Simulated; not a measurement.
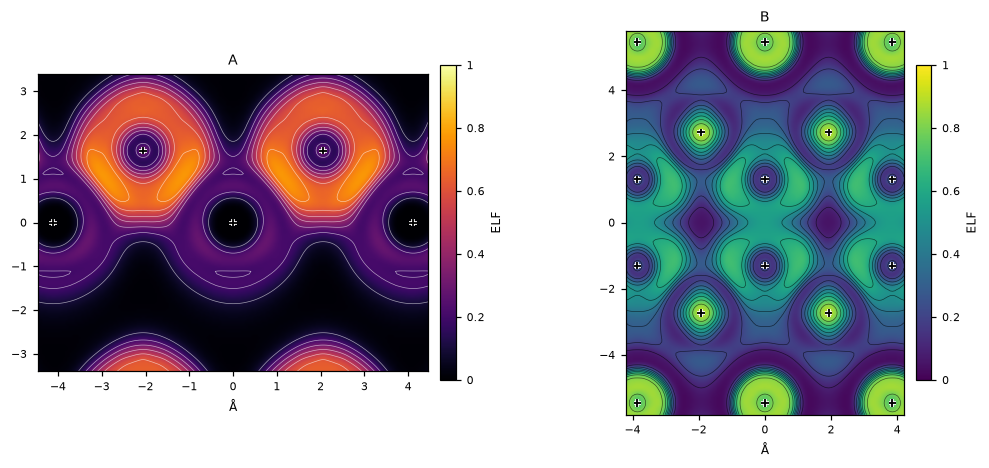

The electron localisation function of 2 systems, each on a plane through atoms (crosses mark nuclei in the plane).

Computed with an electronic-structure code, DFT r2SCAN, scalar-relativistic, plane waves, PAW.

System 1: InGaAs2, the (010) plane of the conventional cell. Space group P-4m2; a structure from a database of computed crystals, not necessarily the ambient phase; changed on purpose from its base cell (uniaxial strain along c, a, b and atoms relaxed: +3.0 %).

```
In Ga As
1.0
     4.11282    0.00000    0.00000
     0.00000    4.11282    0.00000
     0.00000    0.00000    6.09997
In Ga As
1 1 2
Direct
  0.00000 0.00000 0.50000
  0.50000 0.50000 0.00000
  0.50000 0.00000 0.76974
  0.00000 0.50000 0.23026
```

System 2: CaFe2As2, the (010) plane of the conventional cell. Space group I4/mmm; a structure from a database of computed crystals, not necessarily the ambient phase; changed on purpose from its base cell (volume × 0.91, shape and atoms relaxed); computed pressure about 8 GPa in this cell; spin-polarised.

```xyz
10
Lattice="2.7230 -2.7230 0.0000 2.7230 2.7230 0.0000 0.0000 0.0000 10.9058" Properties=species:S:1:pos:R:3 pbc="T T T"
Ca    2.7230    0.0000    0.0000
Ca    0.0000    0.0000    5.4529
Fe    1.3615    1.3615    2.7265
Fe    1.3615   -1.3615    8.1794
Fe    1.3615   -1.3615    2.7265
Fe    1.3615    1.3615    8.1794
As    2.7230    0.0000    4.1508
As    0.0000    0.0000    9.6037
As    0.0000    0.0000    1.3022
As    2.7230    0.0000    6.7551
```

**Which map belongs to which system?**

Panel A is system 1, InGaAs2: the plane holds In and As. In–As (2.63 Å): the ELF peaks at about 0.75 between the atoms, as expected for a covalent bond. Panel B is system 2, CaFe2As2: the plane holds Ca, Fe and As. Fe–As (2.40 Å): the ELF is about 0.40 at the midpoint.

Wall times: r2SCAN fixed-volume relaxation (5 atoms), 2.1 min on 2 threads of AMD EPYC 9R45 (Zen 5); r2SCAN cell relaxation (4 atoms), 2.5 min on one thread of Intel Xeon Platinum 8375C (Ice Lake). Launch command of the longer: `dft run input.yaml --threads 1 --pin off --max-ram 2560MiB --backend cpu --events-out ev --progress --plain --runs-dir out`. Each time covers all that its run computed. The hosts were shared, so the times are rough. The program was a development build.
